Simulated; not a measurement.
# K₃LuSi₂O₇: band-structure calculation (part 1 of 2)

- system: K₃LuSi₂O₇ (P6₃/mmc, 26 atoms in the cell)
- method: DFT PBEsol, scalar-relativistic, plane waves, PAW, no spin polarisation

The structure derives from an entry of the Crystallography Open Database. Figures and captions count atoms from 1; the log counts them from 0 in places.

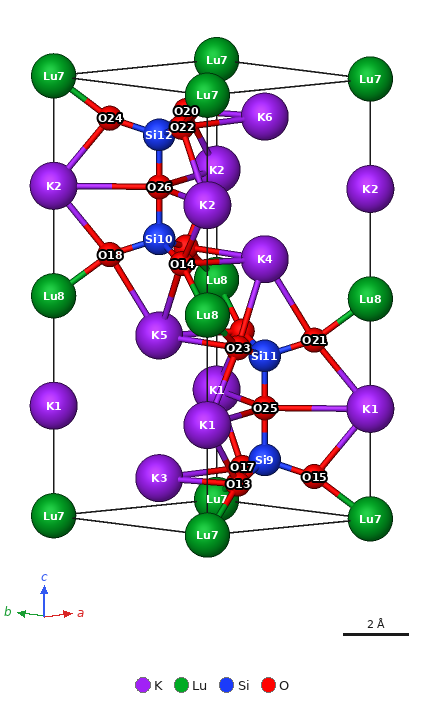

**Figure 1.** The input geometry (ball-and-stick view of the cell of the calculation, seen at an oblique angle; atoms are numbered from 1 in the order of the input). An atom can appear more than once, as a periodic image.

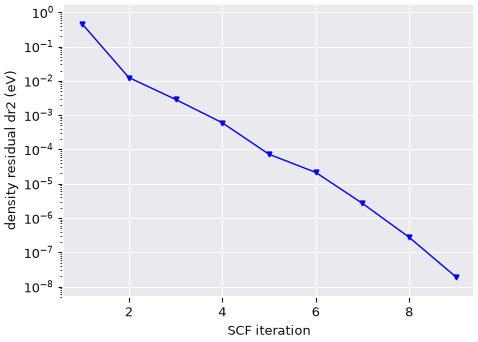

**Figure 2.** Convergence of the self-consistent field: density residual dr2 against the SCF iteration. The residual falls at every step.

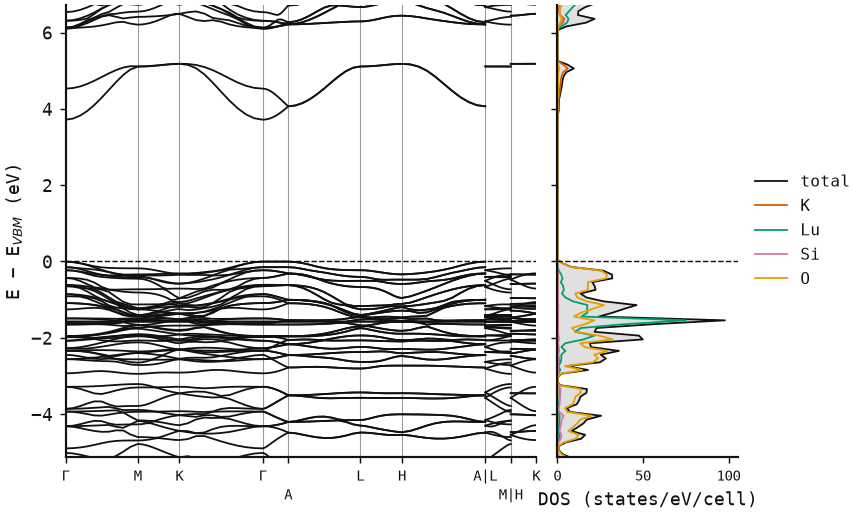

**Figure 3.** Band structure along Γ–M–K–Γ–A–L–H–A|L–M|H–K and density of states (projected on Löwdin-orthogonalised atomic shells), with energies from the valence-band top. There is a gap of 3.72 eV on this path, direct, at Γ.

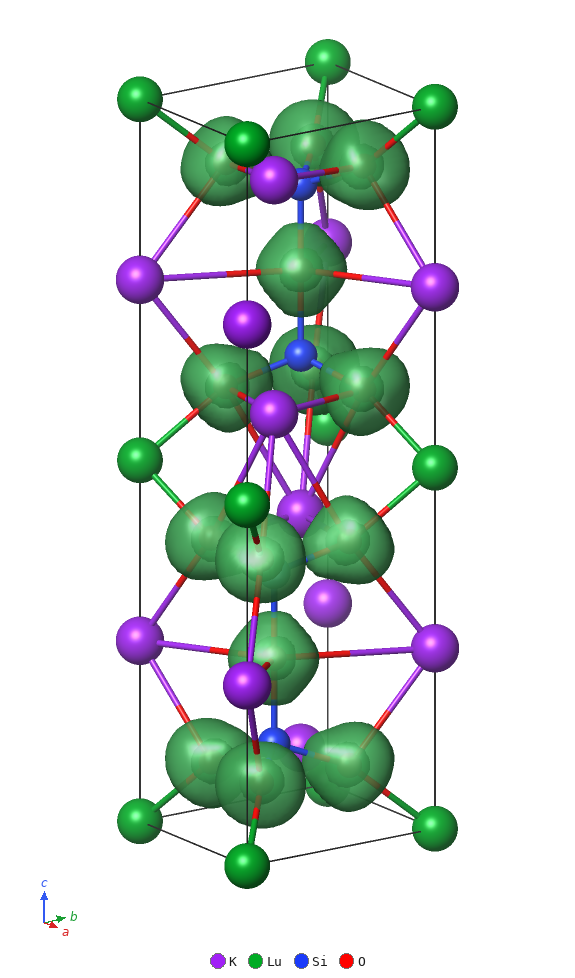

**Figure 4.** Isosurface of the ELF at 0.75 (green), seen slightly off an axis. Core shells and regions of very low density are left out. Sticks mark near contacts. The outline is the cell set on symmetry axes. Along the contacts the grid gives the following. Lu–O (2.20 Å): the ELF peaks at about 0.85 in the valence shell of O, 0.6 Å from its nucleus, and drops to about 0.10 between the two atoms. In a PAW calculation such maps are meaningful between the atoms, not at the nuclei.

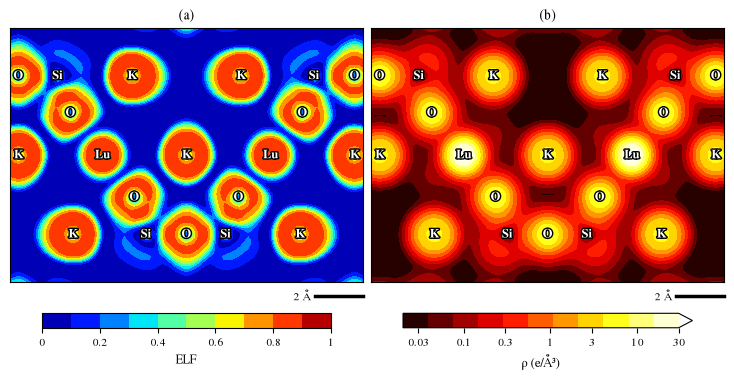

**Figure 5.** (a) ELF; (b) valence charge density (pseudo) on the (110) plane of the conventional cell. Lu–O (2.20 Å): ρ at the midpoint is about 0.5 e/Å³; the ELF peaks at about 0.85 in the valence shell of O, 0.6 Å from its nucleus, and drops to about 0.10 between the two atoms. The density dies away to nearly zero in the voids. The strong features right at K and Lu lie inside the PAW spheres (semicore, d or f shells) and say nothing about bonding.

The input and output of the run follow.

### Input file
```yaml
crystal:
  lattice:
    - [5.7150509705, 0.0, 0.0]
    - [-2.8575254852, 4.9493793243, 0.0]
    - [0.0, 0.0, 13.9974413168]
  atoms:
    - { symbol: K, position: [0.0, 0.0, 0.25] }
    - { symbol: K, position: [0.0, 0.0, 0.75] }
    - { symbol: K, position: [0.3333333333, 0.6666666667, 0.0878377793] }
    - { symbol: K, position: [0.6666666667, 0.3333333333, 0.5878377793] }
    - { symbol: K, position: [0.3333333333, 0.6666666667, 0.4121622207] }
    - { symbol: K, position: [0.6666666667, 0.3333333333, 0.9121622207] }
    - { symbol: Lu, position: [0.0, 0.0, 0.0] }
    - { symbol: Lu, position: [0.0, 0.0, 0.5] }
    - { symbol: Si, position: [0.6666666667, 0.3333333333, 0.1316143944] }
    - { symbol: Si, position: [0.3333333333, 0.6666666667, 0.6316143944] }
    - { symbol: Si, position: [0.6666666667, 0.3333333333, 0.3683856056] }
    - { symbol: Si, position: [0.3333333333, 0.6666666667, 0.8683856056] }
    - { symbol: O, position: [0.3543605206, 0.1771802603, 0.0949905889] }
    - { symbol: O, position: [0.1771802603, 0.3543605206, 0.5949905889] }
    - { symbol: O, position: [0.8228197397, 0.1771802603, 0.0949905889] }
    - { symbol: O, position: [0.6456394794, 0.8228197397, 0.5949905889] }
    - { symbol: O, position: [0.8228197397, 0.6456394794, 0.0949905889] }
    - { symbol: O, position: [0.1771802603, 0.8228197397, 0.5949905889] }
    - { symbol: O, position: [0.8228197397, 0.6456394794, 0.4050094111] }
    - { symbol: O, position: [0.6456394794, 0.8228197397, 0.9050094111] }
    - { symbol: O, position: [0.8228197397, 0.1771802603, 0.4050094111] }
    - { symbol: O, position: [0.1771802603, 0.3543605206, 0.9050094111] }
    - { symbol: O, position: [0.3543605206, 0.1771802603, 0.4050094111] }
    - { symbol: O, position: [0.1771802603, 0.8228197397, 0.9050094111] }
    - { symbol: O, position: [0.6666666667, 0.3333333333, 0.25] }
    - { symbol: O, position: [0.3333333333, 0.6666666667, 0.75] }
basis:
  ecutwfc: 420
kpoints:
  mp_grid: { grid: [6, 6, 2] }
  band_path:
    path:
      - [[0.0, 0.0, 0.0], [0.5, 0.0, 0.0], [0.33333333, 0.33333333, 0.0], [0.0, 0.0, 0.0], [0.0, 0.0, 0.5], [0.5, 0.0, 0.5], [0.33333333, 0.33333333, 0.5], [0.0, 0.0, 0.5]]
      - [[0.5, 0.0, 0.5], [0.5, 0.0, 0.0]]
      - [[0.33333333, 0.33333333, 0.5], [0.33333333, 0.33333333, 0.0]]
    npoints: 10
hamiltonian:
  xc: pbesol
scf:
  occupations: { method: gaussian, width: 0.02 }
  n_extra_bands: 65
output:
  forces: true
  stress: true
  eigenvalues: true
  populations: true
  dos: { projected: true, de: 0.02, nscf_kmesh: { grid: [9, 9, 3] } }
  bader: false
  write_density: true
  write_potential: true
  elf: true
  volumetric_format: npy
```

Launched with:
```bash
dft run input.yaml --threads 8 --pin off --max-ram 22528MiB --backend cpu --events-out ev --progress --plain --runs-dir out
```

### Output
```
Lu: projections on atomic orbitals take those of the free atom [Kr 4d10] 4f14 5s2 5p6 5d1 6s2, of charge +0.00 (hamiltonian.pseudopotentials.projection_atoms); the dataset's partial waves leave at most 5.1e-5 of an orbital's norm unspanned inside its sphere
scf.n_extra_bands = 65 over 102 filled bands (N_el = 204.0): the run solves 167 bands
Engine: dft, aarch64-unknown-linux-gnu
Pseudopotentials: kind: paw
Pseudopotential: K, paw, valence charge 9, recommended cutoff 420 eV (normal), K.paw
Pseudopotential: Lu, paw, valence charge 25, recommended cutoff 420 eV (normal), Lu.paw
Pseudopotential: Si, paw, valence charge 4, recommended cutoff 420 eV (normal), Si.paw
Pseudopotential: O, paw, valence charge 6, recommended cutoff 420 eV (normal), O.paw
Functional definition: PBEsol
  exchange = pbesol_x
  correlation = pbesol_c
Crystal: 26 atoms, lattice volume = 395.931 Å³
Basis set: ecut = 420 eV, 7787 PW (Γ), exchange–correlation on 80×80×192 points (8 copies of the dense FFT grid, shifted against one another)
Bands: 167, of which v1, the nominal top of the filled ones, is band 102 counted from 1 (101 counted from 0)
Symmetry: 24 space group operations
Space group: P63/mmc (ITA 194), of the structure as read, at distance tolerance 7.3e-5 Å
k-points: 14 of 72
Non-local potential: K, projectors of the file, l = 0: 3, l = 1: 2, l = 2: 2
Non-local potential: Lu, projectors of the file, l = 0: 3, l = 1: 2, l = 2: 2, l = 3: 3
Non-local potential: Si, projectors of the file, l = 0: 2, l = 1: 2, l = 2: 2
Non-local potential: O, projectors of the file, l = 0: 2, l = 1: 2, l = 2: 1
PAW form: soft (Blöchl's): semilocal exchange-correlation on the pseudo side does not see the compensation charge
PAW frozen core: K, regenerated for the run's functional, and the local potential with it (the file was generated under x = pbe(κ = 0.804, μ = 0.2195149727645171), c = pbe(β = 0.06672455060314922))
PAW frozen core: Lu, regenerated for the run's functional, and the local potential with it (the file was generated under x = pbe(κ = 0.804, μ = 0.2195149727645171), c = pbe(β = 0.06672455060314922))
PAW frozen core: Si, regenerated for the run's functional, and the local potential with it (the file was generated under x = pbe(κ = 0.804, μ = 0.2195149727645171), c = pbe(β = 0.06672455060314922))
PAW frozen core: O, regenerated for the run's functional, and the local potential with it (the file was generated under x = pbe(κ = 0.804, μ = 0.2195149727645171), c = pbe(β = 0.06672455060314922))
PAW one-centre angular grid: K, 110 points (default); XC on 64 Gauss nodes
PAW one-centre angular grid: Lu, 590 points (default); XC on 64 Gauss nodes
PAW one-centre angular grid: Si, 110 points (default); XC on 64 Gauss nodes
PAW one-centre angular grid: O, 110 points (default); XC on 64 Gauss nodes
Initial density: superposition of atomic densities (neutral atoms: chi_scale 0, normalization atom), corrected by the library's trained network
Initial wavefunctions: pseudopotential atomic-orbital guess
Functional: x = pbesol(κ = 0.804, μ = 0.12345679012345678), c = pbesol(β = 0.046)
SCF iter   1: F=—  HF=-48692.816768 eV  |F-HF|=—  |Δ(HF+E_count)|=         —  Δρ=1.20e-2  dr2=4.60e-1  ethr=1.77e-3  ⟨swp⟩=5.9  Hψ=10821  notcnv=0  defer=453
preconditioner: auto → Resta (q_TF=auto, 2.443 Å⁻¹)  ε∞=3.0  [insulator: Δε(μ)=3.547 eV  Ē_g=18.458 eV  σ=0.020 eV  W_gap=1.00  n_scr=94 (ndim 8)  ℏωp=26.4 eV  f_vac=0.122  D(μ)=0.00/eV (n_scr^D=0)  ε∞_Penn≈3.0]
SCF iter   2: F=—  HF=-48692.693965 eV  |F-HF|=—  |Δ(HF+E_count)|=   1.23e-1  Δρ=2.40e-3  dr2=1.25e-2  ethr=2.25e-4  ⟨swp⟩=2.0  Hψ=3703  notcnv=0  defer=824
SCF iter   3: F=—  HF=-48692.692172 eV  |F-HF|=—  |Δ(HF+E_count)|=   1.79e-3  Δρ=9.71e-4  dr2=2.88e-3  ethr=6.14e-6  ⟨swp⟩=2.1  Hψ=2665  notcnv=0  defer=824
SCF iter   4: F=—  HF=-48692.692757 eV  |F-HF|=—  |Δ(HF+E_count)|=   5.85e-4  Δρ=4.00e-4  dr2=6.01e-4  ethr=1.41e-6  ⟨swp⟩=2.0  Hψ=2784  notcnv=0  defer=824
SCF iter   5: F=—  HF=-48692.692484 eV  |F-HF|=—  |Δ(HF+E_count)|=   2.73e-4  Δρ=1.29e-4  dr2=7.25e-5  ethr=2.95e-7  ⟨swp⟩=2.4  Hψ=2963  notcnv=0  defer=824
SCF iter   6: F=—  HF=-48692.692374 eV  |F-HF|=—  |Δ(HF+E_count)|=   1.11e-4  Δρ=6.99e-5  dr2=2.15e-5  ethr=3.56e-8  ⟨swp⟩=2.0  Hψ=2830  notcnv=0  defer=824
SCF iter   7: F=—  HF=-48692.692387 eV  |F-HF|=—  |Δ(HF+E_count)|=   1.30e-5  Δρ=2.23e-5  dr2=2.69e-6  ethr=1.05e-8  ⟨swp⟩=2.0  Hψ=2734  notcnv=0  defer=824
SCF iter   8: F=—  HF=-48692.692392 eV  |F-HF|=—  |Δ(HF+E_count)|=   5.65e-6  Δρ=5.59e-6  dr2=2.76e-7  ethr=1.32e-9  ⟨swp⟩=2.0  Hψ=2502  notcnv=0  defer=824
SCF iter   9: F=-48692.692393 eV  HF=-48692.692393 eV  |F-HF|=5.34e-8  |Δ(HF+E_count)|=   6.40e-7  Δρ=1.89e-6  dr2=1.94e-8  ethr=4.90e-11  ⟨swp⟩=16.6  Hψ=20457  notcnv=0
SCF 1 converged in 9 iterations: F = -48692.692393 eV  dr2 = 1.94e-8
  greatest PAW one-centre occupation: 0.998 electrons in one spin orbital (limit 2), on the Lu atom at site 7 (counted from 0), in its partial waves of l = 0
NSCF: frozen V_eff on 93 k-points
NSCF: frozen V_eff on 24 k-points
SCF converged after 9 iterations
Free energy (F): -48692.692393 eV
Harris-Foulkes:  -48692.692393 eV  (|F-HF|=5.34e-8)
Internal energy: -48692.692393 eV  (E = F + TS)
E sigma→0 (E₀):  -48692.692393 eV
Fermi energy:    7.429532 eV
--- Per-component energies (eV) ---
  E_band       = -842.602253
  E_kinetic    = 5026.499992
  E_local      = -27662.796710  (includes V_loc(G=0)·N_el)
  E_nonlocal   = 2021.047568
  E_hartree    = 11392.643451
  E_xc         = -2490.951460
  E_vxc        = -3017.676866  (∫ρ·V_xc dr)
  E_paw        = -23217.366550  (= ΣΔE_a)
  E_vpaw       = 5.011014  (= ΣTr[D̂ρ^β])
  E_aug_tail   = 0.035111  (compensation charges beyond the density's cutoff)
  E_ewald      = -13765.455715
  E_core_change = 3.651920  (= ΣΔE_core)
  E_smearing   = -0.000000  (= −TS)
  E_closure    = -0.000000  (closes the sum)
  Σ components = -48692.692393   (vs F -48692.692393, Δ=0.00e0)
--- Forces (eV/Å), atoms counted from 1 ---
  atom   1  K      0.00000000     0.00000000    -0.00000000
  atom   2  K     -0.00000000     0.00000000     0.00000000
  atom   3  K      0.00000000     0.00000000    -0.00010750
  atom   4  K      0.00000000    -0.00000000    -0.00010750
  atom   5  K      0.00000000     0.00000000     0.00010750
  atom   6  K      0.00000000    -0.00000000     0.00010750
  atom   7  Lu     0.00000000     0.00000000     0.00000000
  atom   8  Lu     0.00000000    -0.00000000     0.00000000
  atom   9  Si    -0.00000000    -0.00000000     0.00074401
  atom  10  Si     0.00000000     0.00000000     0.00074401
  atom  11  Si     0.00000000    -0.00000000    -0.00074401
  atom  12  Si     0.00000000     0.00000000    -0.00074401
  atom  13  O      0.00020448     0.00011805    -0.00015745
  atom  14  O      0.00000000     0.00023611    -0.00015745
  atom  15  O     -0.00020448     0.00011805    -0.00015745
  atom  16  O     -0.00020448    -0.00011805    -0.00015745
  atom  17  O     -0.00000000    -0.00023611    -0.00015745
  atom  18  O      0.00020448    -0.00011805    -0.00015745
  atom  19  O     -0.00000000    -0.00023611     0.00015745
  atom  20  O     -0.00020448    -0.00011805     0.00015745
  atom  21  O     -0.00020448     0.00011805     0.00015745
  atom  22  O      0.00000000     0.00023611     0.00015745
  atom  23  O      0.00020448     0.00011805     0.00015745
  atom  24  O      0.00020448    -0.00011805     0.00015745
  atom  25  O     -0.00000000     0.00000000     0.00000000
  atom  26  O      0.00000000     0.00000000    -0.00000000
  max |Σ_I F_I| component: 3.58e-18 eV/Å
--- Stress (GPa, compression-positive) ---
        0.003756       0.000000       0.000000
        0.000000       0.003756      -0.000000
        0.000000      -0.000000       0.011015
  P = ⅓ Tr σ = 0.0062 GPa (0.062 kbar)
```

A run of the PBEsol single point behind this (26 atoms in its input) took 89 s of wall time on 8 threads of Arm Neoverse V1, with a peak memory of 4.5 GiB. The host was shared with other jobs. The program was a development build.
